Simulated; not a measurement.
# Band-structure calculation, with input and output: Cs2MoO4 (part 2 of 2)

The same run, continued: Cs2MoO4 (28 atoms in the cell); DFT PBEsol, scalar-relativistic, plane waves, PAW, no spin polarisation; cutoff 420 eV, 4×4×2 k-mesh, Gaussian smearing of 0.02 eV. The structure derives from a Materials Project entry.

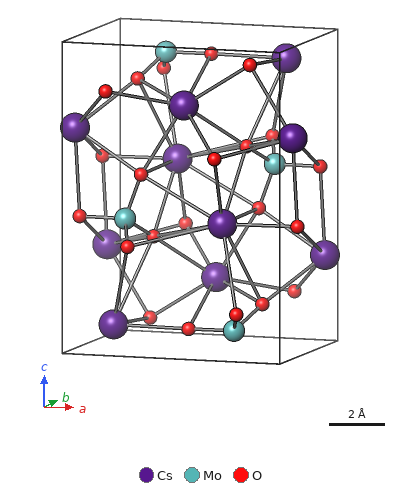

Figure 1. The structure as given in the input (ball-and-stick view of the cell of the calculation, seen slightly off an axis).

Output, continued
```
  k-point 1: bands = ["-56.2227", "-56.2227", "-56.2227", "-56.2227", "-30.6210", "-30.6210", "-30.6208", "-30.6208", "-30.6146", "-30.6146", "-30.6146", "-30.6146", "-30.6033", "-30.6033", "-30.6032", "-30.6032", "-15.3357", "-15.3357", "-15.3074", "-15.3074", "-14.7485", "-14.7485", "-14.6809", "-14.6809", "-11.9116", "-11.9116", "-11.8808", "-11.8808", "-11.5300", "-11.5300", "-11.5132", "-11.5132", "-11.4645", "-11.4645", "-11.4555", "-11.4555", "-11.4552", "-11.4552", "-11.4220", "-11.4220",
      "-2.4512", "-2.4512", "-2.4416", "-2.4416", "-2.3174", "-2.3174", "-2.3012", "-2.3012", "-2.2914", "-2.2914", "-2.1863", "-2.1863", "-1.8823", "-1.8823", "-1.7419", "-1.7419", "-1.7126", "-1.7126", "-1.6488", "-1.6488", "-1.5989", "-1.5989", "-1.4124", "-1.4124", "0.7802", "0.7802", "0.7983", "0.7983", "0.8607", "0.8607", "0.8835", "0.8835", "0.9729", "0.9729", "0.9863", "0.9863", "1.0455", "1.0455", "1.0555", "1.0555",
      "1.1148", "1.1148", "1.1358", "1.1358", "2.3186", "2.3186", "2.4051", "2.4051", "2.8476", "2.8476", "2.9110", "2.9110", "3.0309", "3.0309", "3.0999", "3.0999", "3.2326", "3.2326", "3.2642", "3.2642", "3.4392", "3.4392", "3.4739", "3.4739", "3.5031", "3.5031", "3.5172", "3.5172", "3.5947", "3.5947", "3.6474", "3.6474", "8.3568", "8.3568", "8.4563", "8.4563", "8.5158", "8.5158", "8.6292", "8.6292",
      "9.2403", "9.2403", "9.7943", "9.7943", "9.8878", "9.8878", "9.9484", "9.9484", "9.9969", "9.9969", "10.1951", "10.1951", "10.1998", "10.1998", "10.6336", "10.6336", "10.8291", "10.8291", "11.0526", "11.0526", "11.3114", "11.3114", "11.5573", "11.5573", "11.5788", "11.5788", "11.6423", "11.6423", "11.8122", "11.8122", "12.3342", "12.3342", "12.4072", "12.4072", "12.6279", "12.6279", "13.0445", "13.0445", "13.0935", "13.0935",
      "13.6014", "13.6014", "13.7059", "13.7059", "13.7662", "13.7662", "13.9093", "13.9093", "14.1862", "14.1862", "14.3863", "14.3863", "14.5334", "14.5334", "14.9386", "14.9386", "15.1693", "15.1693", "15.3878", "15.3878", "15.9157", "15.9157"]
  k-point 2: bands = ["-56.2227", "-56.2227", "-56.2227", "-56.2227", "-30.6209", "-30.6209", "-30.6208", "-30.6208", "-30.6147", "-30.6146", "-30.6146", "-30.6146", "-30.6033", "-30.6033", "-30.6033", "-30.6032", "-15.3343", "-15.3226", "-15.3088", "-15.3087", "-14.7488", "-14.7484", "-14.6825", "-14.6786", "-11.9131", "-11.9106", "-11.9099", "-11.8738", "-11.5422", "-11.5282", "-11.5159", "-11.5043", "-11.4742", "-11.4700", "-11.4565", "-11.4561", "-11.4503", "-11.4439", "-11.4348", "-11.4195",
      "-2.4565", "-2.4302", "-2.4102", "-2.3671", "-2.3641", "-2.3568", "-2.3052", "-2.2847", "-2.2156", "-2.2045", "-2.1954", "-2.1895", "-1.9010", "-1.8298", "-1.7319", "-1.7311", "-1.7051", "-1.6970", "-1.6495", "-1.6242", "-1.5894", "-1.5891", "-1.4091", "-1.4012", "0.6182", "0.7393", "0.7663", "0.8161", "0.8309", "0.8516", "0.8582", "0.9213", "0.9276", "0.9427", "0.9444", "0.9618", "1.0236", "1.0593", "1.0594", "1.0625",
      "1.0980", "1.1042", "1.1397", "1.1696", "2.3483", "2.3615", "2.3777", "2.4246", "2.8535", "2.8873", "2.9511", "2.9513", "3.0311", "3.0568", "3.0850", "3.0939", "3.1280", "3.1562", "3.1812", "3.2073", "3.3722", "3.3788", "3.4628", "3.4730", "3.4937", "3.5056", "3.5198", "3.5388", "3.5516", "3.5844", "3.6683", "3.6719", "8.3442", "8.4288", "8.4348", "8.4681", "8.4820", "8.5269", "8.6095", "8.6293",
      "9.1391", "9.7832", "9.7936", "9.8350", "9.8375", "9.8881", "9.9344", "9.9407", "10.0163", "10.1513", "10.1637", "10.2236", "10.2819", "10.3440", "10.4523", "10.7554", "10.9163", "10.9735", "10.9983", "11.1872", "11.2585", "11.3267", "11.3793", "11.3895", "11.5587", "11.8420", "11.9392", "12.0244", "12.1204", "12.1224", "12.1435", "12.2577", "12.3622", "12.4768", "12.5942", "12.6597", "12.7548", "12.8490", "12.9510", "13.0990",
      "13.1598", "13.2072", "13.6544", "13.6628", "13.6677", "13.9269", "13.9347", "13.9485", "14.0167", "14.0321", "14.0880", "14.2803", "14.3957", "14.5069", "14.6589", "14.6773", "14.8582", "15.2001", "15.2547", "15.2668", "15.6586", "15.8334"]
  k-point 17: bands = ["-56.2227", "-56.2227", "-56.2227", "-56.2227", "-30.6209", "-30.6209", "-30.6209", "-30.6209", "-30.6146", "-30.6146", "-30.6146", "-30.6146", "-30.6033", "-30.6033", "-30.6033", "-30.6033", "-15.3142", "-15.3142", "-15.3142", "-15.3142", "-14.7152", "-14.7152", "-14.7152", "-14.7152", "-11.9160", "-11.9160", "-11.9160", "-11.9160", "-11.5209", "-11.5209", "-11.5209", "-11.5209", "-11.4696", "-11.4696", "-11.4696", "-11.4696", "-11.4323", "-11.4323", "-11.4323", "-11.4323",
      "-2.3715", "-2.3715", "-2.3715", "-2.3715", "-2.2689", "-2.2689", "-2.2689", "-2.2689", "-2.1156", "-2.1156", "-2.1156", "-2.1156", "-1.7237", "-1.7237", "-1.7237", "-1.7237", "-1.6723", "-1.6723", "-1.6723", "-1.6723", "-1.6007", "-1.6007", "-1.6007", "-1.6007", "0.6997", "0.6997", "0.6997", "0.6997", "0.7526", "0.7526", "0.7526", "0.7526", "0.8572", "0.8572", "0.8572", "0.8572", "0.9638", "0.9638", "0.9638", "0.9638",
      "1.1036", "1.1036", "1.1036", "1.1036", "2.3437", "2.3437", "2.3437", "2.3437", "2.9932", "2.9932", "2.9932", "2.9932", "3.0739", "3.0739", "3.0739", "3.0739", "3.2396", "3.2396", "3.2396", "3.2396", "3.4494", "3.4494", "3.4494", "3.4494", "3.4888", "3.4888", "3.4888", "3.4888", "3.5651", "3.5651", "3.5651", "3.5651", "8.4706", "8.4706", "8.4706", "8.4706", "8.6178", "8.6178", "8.6178", "8.6178",
      "9.8459", "9.8459", "9.8459", "9.8459", "10.0069", "10.0069", "10.0069", "10.0069", "10.2706", "10.2706", "10.2706", "10.2706", "10.6564", "10.6564", "10.6564", "10.6564", "11.1063", "11.1063", "11.1063", "11.1063", "11.4327", "11.4327", "11.4327", "11.4327", "11.6620", "11.6620", "11.6620", "11.6620", "12.1934", "12.1934", "12.1934", "12.1934", "12.5778", "12.5778", "12.5778", "12.5778", "12.7869", "12.7869", "12.7869", "12.7869",
      "13.3156", "13.3156", "13.3156", "13.3156", "13.5349", "13.5349", "13.5349", "13.5349", "13.9044", "13.9044", "13.9044", "13.9044", "14.1617", "14.1617", "14.1617", "14.1617", "14.8627", "14.8627", "14.8627", "14.8627", "16.1478", "16.1478"]
--- Löwdin populations: 28 sites ---
  site symbol       q [e]
     0     Cs      8.1317
     1     Cs      8.1317
     2     Cs      8.1317
     3     Cs      8.1317
     4     Cs      8.1422
     5     Cs      8.1422
     6     Cs      8.1422
     7     Cs      8.1422
     8     Mo     12.5159
     9     Mo     12.5159
    10     Mo     12.5159
    11     Mo     12.5159
    12      O      6.6914
    13      O      6.6914
    14      O      6.6914
    15      O      6.6914
    16      O      6.7223
    17      O      6.7223
    18      O      6.7223
    19      O      6.7223
    20      O      6.7125
    21      O      6.7125
    22      O      6.7125
    23      O      6.7125
    24      O      6.7125
    25      O      6.7125
    26      O      6.7125
    27      O      6.7125
  spilling = 0.006634 (of n_electrons = 224.000000)
```

File populations.tsv
```
# site	symbol	l	j	q
# orbitals = lowdin
# n_electrons = 224.000000
# spilling = 0.006634
0	Cs	0_5S	-	1.938759
0	Cs	0_6S	-	0.258348
0	Cs	1_5P	-	5.934621
1	Cs	0_5S	-	1.938759
1	Cs	0_6S	-	0.258348
1	Cs	1_5P	-	5.934621
2	Cs	0_5S	-	1.938759
2	Cs	0_6S	-	0.258348
2	Cs	1_5P	-	5.934621
3	Cs	0_5S	-	1.938759
3	Cs	0_6S	-	0.258348
3	Cs	1_5P	-	5.934621
4	Cs	0_5S	-	1.936579
4	Cs	0_6S	-	0.266537
4	Cs	1_5P	-	5.939110
5	Cs	0_5S	-	1.936579
5	Cs	0_6S	-	0.266537
5	Cs	1_5P	-	5.939110
6	Cs	0_5S	-	1.936579
6	Cs	0_6S	-	0.266537
6	Cs	1_5P	-	5.939110
7	Cs	0_5S	-	1.936579
7	Cs	0_6S	-	0.266537
7	Cs	1_5P	-	5.939110
8	Mo	0_4S	-	1.961662
8	Mo	0_5S	-	0.360476
8	Mo	1_4P	-	5.954888
8	Mo	2_4D	-	4.238904
9	Mo	0_4S	-	1.961662
9	Mo	0_5S	-	0.360476
9	Mo	1_4P	-	5.954888
9	Mo	2_4D	-	4.238904
10	Mo	0_4S	-	1.961662
10	Mo	0_5S	-	0.360476
10	Mo	1_4P	-	5.954888
10	Mo	2_4D	-	4.238904
11	Mo	0_4S	-	1.961662
11	Mo	0_5S	-	0.360476
11	Mo	1_4P	-	5.954888
11	Mo	2_4D	-	4.238904
12	O	0_2S	-	1.823156
12	O	1_2P	-	4.868211
13	O	0_2S	-	1.823156
13	O	1_2P	-	4.868211
14	O	0_2S	-	1.823156
14	O	1_2P	-	4.868211
15	O	0_2S	-	1.823156
15	O	1_2P	-	4.868211
16	O	0_2S	-	1.822917
16	O	1_2P	-	4.899395
17	O	0_2S	-	1.822917
17	O	1_2P	-	4.899395
18	O	0_2S	-	1.822917
18	O	1_2P	-	4.899395
19	O	0_2S	-	1.822917
19	O	1_2P	-	4.899395
20	O	0_2S	-	1.822807
20	O	1_2P	-	4.889649
21	O	0_2S	-	1.822807
21	O	1_2P	-	4.889649
22	O	0_2S	-	1.822807
22	O	1_2P	-	4.889649
23	O	0_2S	-	1.822807
23	O	1_2P	-	4.889649
24	O	0_2S	-	1.822807
24	O	1_2P	-	4.889649
25	O	0_2S	-	1.822807
25	O	1_2P	-	4.889649
26	O	0_2S	-	1.822807
26	O	1_2P	-	4.889649
27	O	0_2S	-	1.822807
27	O	1_2P	-	4.889649
```

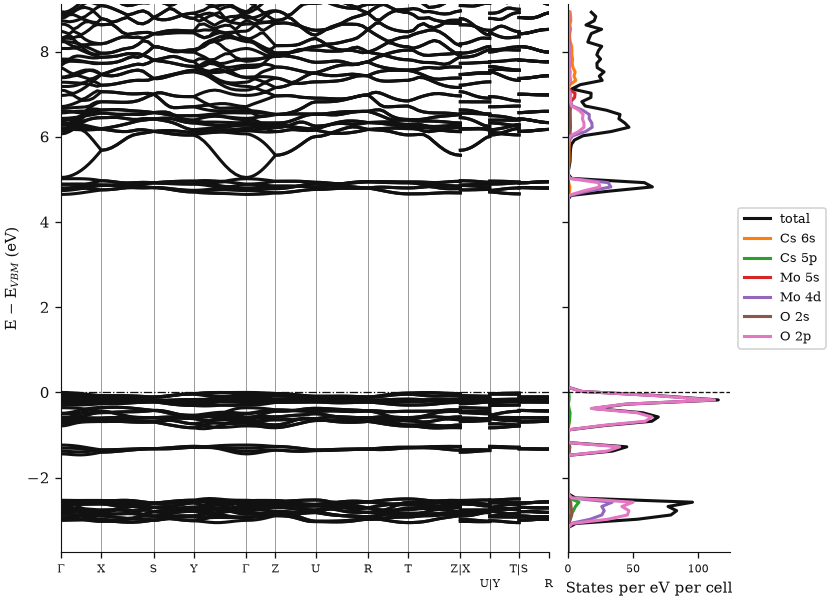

Figure 2. Band structure along Γ–X–S–Y–Γ–Z–U–R–T–Z|X–U|Y–T|S–R and density of states (projected on Löwdin-orthogonalised atomic shells), with energies from the valence-band top. There is a gap of 4.65 eV on this path, direct, at Γ.

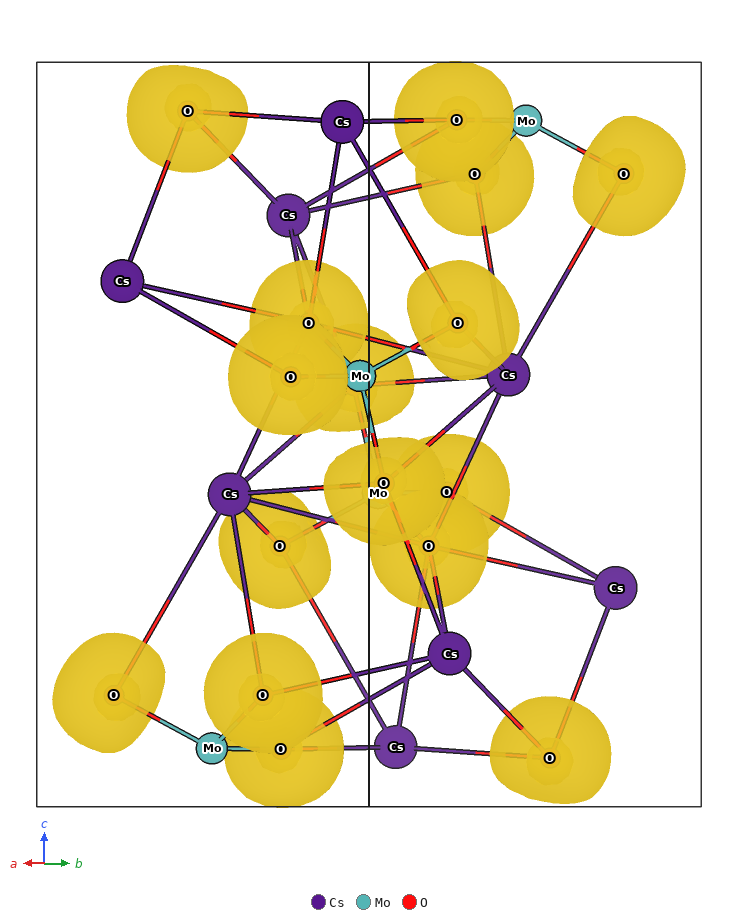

Figure 3. Isosurface of the ELF at 0.7 (yellow), seen along [110]. Core shells and regions of very low density are left out. Sticks mark near contacts. The outline is the cell set on symmetry axes. Values along some short contacts: Mo–O (1.77 Å): the ELF peaks at about 0.75 in the valence shell of O, 0.5 Å from its nucleus, and drops to about 0.35 between the two atoms. Cs–O (2.92 Å): the ELF is about 0.15 at the midpoint, which marks a contact without a shared pair. The plotted fields are those of the smooth pseudo-waves, so they aren't physical inside the PAW spheres.

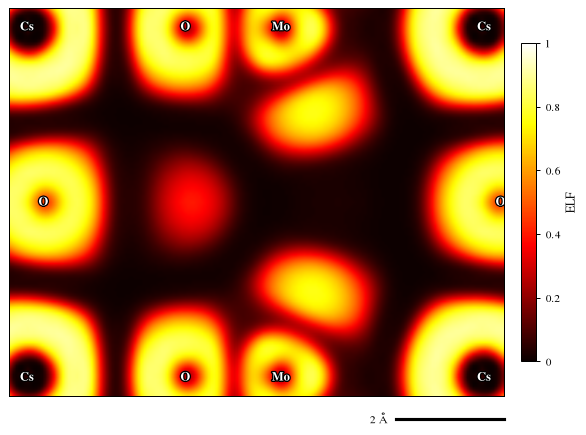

Figure 4. ELF on the (001) plane of the conventional cell. Mo–O (1.77 Å): the ELF peaks at about 0.75 in the valence shell of O, 0.5 Å from its nucleus, and drops to about 0.35 between the two atoms. Cs–O (2.92 Å): the ELF is about 0.15 at the midpoint (a contact without a shared pair). Cs–O (3.26 Å): the ELF is about 0.05 at the midpoint, which marks a contact without a shared pair. The strong features right at Cs and Mo lie inside the PAW spheres (semicore, d or f shells) and say nothing about bonding.

The PBEsol single point behind this (28 atoms in its input) needed 50 s on 8 threads of AMD EPYC 9R45 (Zen 5), with a peak memory of 9.1 GiB. Launch command: `dft run input.yaml --threads 8 --pin off --max-ram 22528MiB --backend cpu --events-out ev --progress --plain --runs-dir out`. The host was shared, so the time is rough. The program was a development build.
